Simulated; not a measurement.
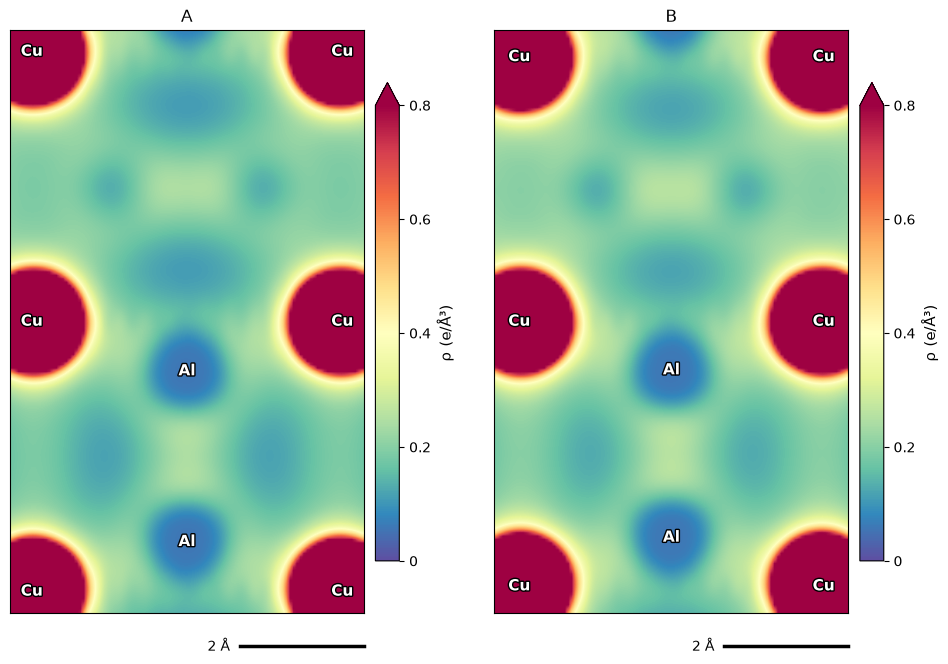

Al₂Cu. The valence electron density of two cells that differ in size, on the (110) plane of each (indices in the axes of the calculation cell), at one length scale and on one colour scale: A has 15.6 Å³ an atom and B 14.7.

Space group I4/mcm.

Level of theory: Kohn-Sham DFT of a periodic cell, r2SCAN, built-in PAW.

In a PAW calculation such maps are meaningful between the atoms, not at the nuclei.

The larger cell:

```xyz
6
Lattice="-3.0734 3.0734 2.4706 3.0734 -3.0734 2.4706 3.0734 3.0734 -2.4706" Properties=species:S:1:pos:R:3 pbc="T T T"
Cu    0.0000    0.0000    1.2353
Cu    0.0000    0.0000    3.7059
Al    0.9718    2.1016    0.0000
Al   -0.9718    2.1016    2.4706
Al    2.1016    0.9718    2.4706
Al    4.0452    0.9718    0.0000
```

The smaller cell: a = 4.902 Å, b = 4.902 Å, c = 4.902 Å, α = 104.13°, β = 104.13°, γ = 120.77°.

Question: What does the compression do to the bonding and the properties?

Answer: From the larger cell to the smaller, the shortest Al–Al contact goes from 2.75 to 2.69 Å; Al–Cu goes from 2.62 to 2.57 Å, and the density at its midpoint from 0.25 to 0.28 e/Å³; the pressure goes from −7 to −1.9 GPa.

Run times: of two timed runs behind this (r2SCAN single point; inputs of 6 atoms), the shorter took 10 s of wall time and the longer 12 s, on one thread of Intel Xeon at 2.3 GHz. Launch command: `dft run input.yaml --threads 1 --pin off --max-ram 3584MiB --backend cpu --events-out ev --progress --plain --runs-dir out`. The hosts were shared with other jobs. The program was a development build.
